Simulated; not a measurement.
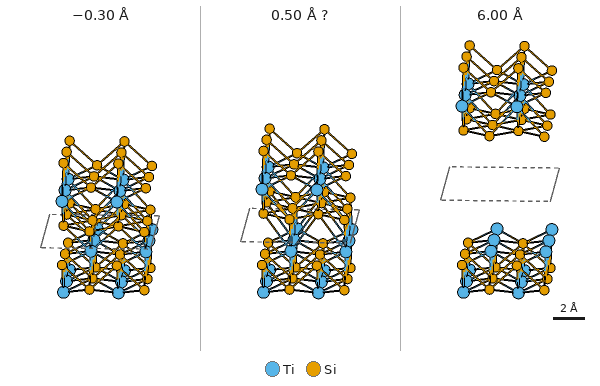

A crystal of TiSi$_{2}$ (Cmcm): the crystal is pulled apart rigidly along the normal of the (0 −1 0) plane of the conventional cell, at a cut between a plane of Ti below and one of Si above, 1.96 Å apart. One cut stands in each cell, which starts 13.3 Å high; nothing is relaxed, and the dashed outline marks the cut. Style: ball-and-stick. Shown: the layers on both sides of the cut, from the side, nearly along the cut plane.

Level of theory: DFT PBEsol, scalar-relativistic, plane waves, PAW. (plane-wave cutoff 420 eV; k-point mesh 13 × 13 × 4; occupations gaussian; smearing width 0.15 eV; no spin polarisation). Energies (free energies at the smearing named) are counted from the relaxed crystal.

```
opening (Å)  ΔE per area (J/m²)
      −0.30               0.762
       0.00               0.000
       0.25               0.315
       0.50                   ?
       1.00               2.420
       2.00               4.012
       3.00               4.466
       6.00               4.616
```

### Estimate the missing energy from the other rows, and compare with the calculation.

A straight line between the two neighbours gives 1.017 J/m². A cubic through the four nearest rows (0.00, 0.25, 1.00, 2.00) gives, with Lagrange weights, (−0.3750)(0.000) + (1.1429)(0.315) + (0.2500)(2.420) + (−0.0179)(4.012) = 0.893 J/m². The calculation gives 0.985 J/m², so the cubic is 0.092 J/m² too low and the straight line 0.032 J/m² too high, as the curve bends upwards here.

The whole profile:

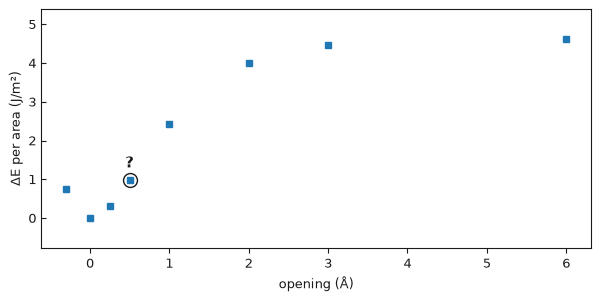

Cost: 8 of the runs behind this (PBEsol single point; inputs of 12 atoms) took 32 s to 1.9 min of wall time each (median 59 s), on 2 threads of Arm Neoverse V2. Launch command: `dft run input.yaml --threads 2 --pin off --max-ram 5120MiB --backend cpu --events-out ev --progress --plain --runs-dir out`. The hosts were shared, and the program was a development build.
